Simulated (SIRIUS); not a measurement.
## Energy of Mo along an even scaling of the cell

System: Mo (Im-3m, 1 atom in the cell).
Method: Kohn-Sham DFT of a periodic cell, PBEsol, dojo-sr-pbesol-0.4.1-standard, no spin polarisation (SIRIUS 7.12.0).

The 7 runs differ only in the geometry, by an even scaling of the cell at fixed fractional positions. The structure derives from a Materials Project entry.

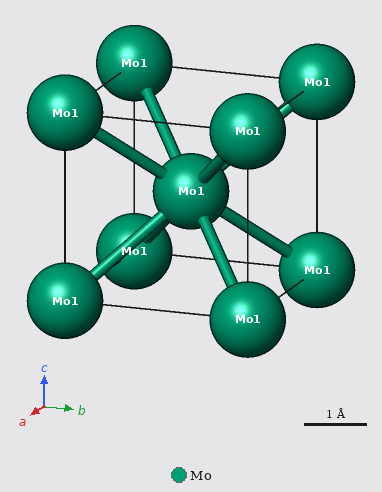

Figure 1. The structure of run 4 (ball-and-stick view of the cell 2 times as large as that of the calculation, set on its symmetry axes, seen slightly off an axis; atoms are numbered from 1 in the order of the input).

### Input of run 4
```
{
  "control": {
    "processing_unit": "cpu",
    "verbosity": 2,
    "num_bands_to_print": 14,
    "print_forces": true,
    "print_stress": true
  },
  "parameters": {
    "electronic_structure_method": "pseudopotential",
    "xc_functionals": ["XC_GGA_X_PBE_SOL", "XC_GGA_C_PBE_SOL"],
    "gk_cutoff": 9.0,
    "pw_cutoff": 18.0,
    "ngridk": [12, 12, 12],
    "shiftk": [0, 0, 0],
    "smearing": "fermi_dirac",
    "smearing_width": 0.0018374661,
    "num_bands": 14,
    "num_mag_dims": 0,
    "num_dft_iter": 100,
    "energy_tol": 1e-08,
    "density_tol": 1e-06
  },
  "iterative_solver": {
    "type": "davidson",
    "min_tolerance": 1e-10
  },
  "mixer": {
    "type": "anderson",
    "beta": 0.7,
    "max_history": 8
  },
  "settings": {
    "tol_ne": 1e-10,
    "pseudo_grid_cutoff": 6.5
  },
  "unit_cell": {
    "lattice_vectors": [
      [-0.57735026919, 0.57735026919, 0.57735026919],
      [0.57735026919, -0.57735026919, 0.57735026919],
      [0.57735026919, 0.57735026919, -0.57735026919]
    ],
    "lattice_vectors_scale": 5.1839677754,
    "atom_coordinate_units": "lattice",
    "atom_types": ["Mo"],
    "atom_files": {
      "Mo": "Mo.json"
    },
    "atoms": {
      "Mo": [
        [0.0, 0.0, 0.0]
      ]
    }
  }
}
```

Command:
```bash
upf_to_json Mo.upf
OMP_NUM_THREADS=1 sirius.scf --input=sirius.json --output=out.json --task=0
```

Lattice vectors (Å) and fractional positions of run 4:
```
  -1.583809    1.583809    1.583809
   1.583809   -1.583809    1.583809
   1.583809    1.583809   -1.583809
Mo  0.000000  0.000000  0.000000
```

Run 3 has the same physical settings and fractional positions; its lattice vectors (Å) are:
```
  -1.573179    1.573179    1.573179
   1.573179   -1.573179    1.573179
   1.573179    1.573179   -1.573179
```

### Results, with one run withheld

| run | volume per atom (Å³) | free energy per atom, from the lowest run given (meV) | pressure (GPa) |
| --- | --- | --- | --- |
| 1 | 14.938 | 9.20 | 7.85 |
| 2 | 15.256 | 0.00 | 1.48 |
| 3 | 15.574 | ? | ? |
| 4 | 15.892 | 16.30 | −9.35 |
| 5 | 16.209 | 39.44 | −13.94 |
| 6 | 16.527 | 71.20 | −18.05 |
| 7 | 16.845 | 110.68 | −21.73 |

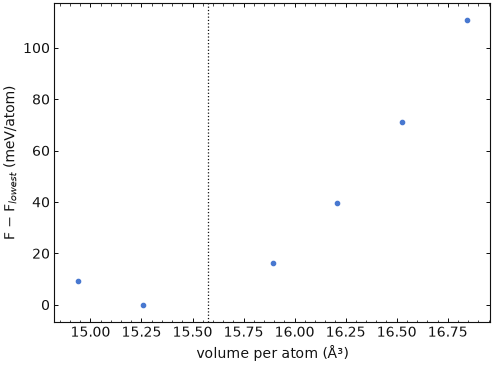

Figure 2. Free energy per atom of the runs given; the dotted line marks run 3.

What should run 3 give?

A cubic polynomial in V^(−2/3) (the Birch–Murnaghan form), fitted to the 6 runs given, misses them by at most 0.03 meV per atom. With x = V^(−2/3) − 0.15801 Å⁻², it reads F = 18.067 − 9229.3 x + 1.1484e+06 x² + 1.3028e+06 x³ (meV per atom). At run 3 it gives 2.78 meV per atom, and the run itself gives 2.78. The slope of the fit gives a pressure −dF/dV of −4.22 GPa there, and the run prints −4.23 GPa. The fit has its minimum at 15.336 Å³ per atom, where V d²F/dV² gives 284 GPa: the bulk modulus at this level, since symmetry fixes the shape and the positions.

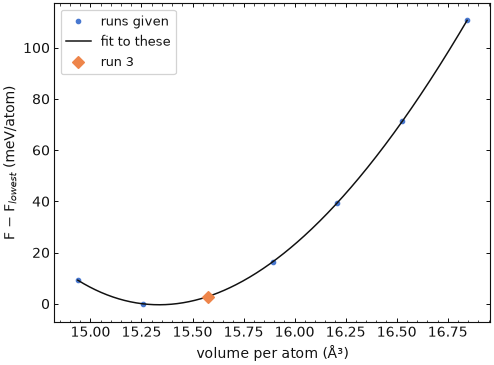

Figure 3. The fit and the withheld run.

### Some lines of the output (run 3)
```
[...]
[find] Total energy                   :     -70.27666345 (Ha),    -140.55332691 (Ry)
[find] Free energy (E-TS)             :     -70.27675101 (Ha),    -140.55350202 (Ry)
[find] Efermi                         :       0.78179341
[find] Total energy                   :     -70.27666375 (Ha),    -140.55332750 (Ry)
[find] Free energy (E-TS)             :     -70.27675131 (Ha),    -140.55350262 (Ry)
[find] Efermi                         :       0.78177051
[find] Total energy                   :     -70.27666380 (Ha),    -140.55332759 (Ry)
[find] Free energy (E-TS)             :     -70.27675136 (Ha),    -140.55350271 (Ry)
[find] Efermi                         :       0.78178641
[find] Total energy                   :     -70.27666380 (Ha),    -140.55332761 (Ry)
[find] Free energy (E-TS)             :     -70.27675136 (Ha),    -140.55350273 (Ry)
[find] Efermi                         :       0.78178723
[find] Efermi                         :       0.78178713
[find] Efermi                         :       0.78178696
```

Cost: 7 timed runs behind this (PBEsol single point) took 14 to 28 s of wall time each (median 14 s), on one thread of Intel Xeon Platinum 8259CL (Skylake/Cascade Lake). The hosts were shared with other jobs, which can slow a run.
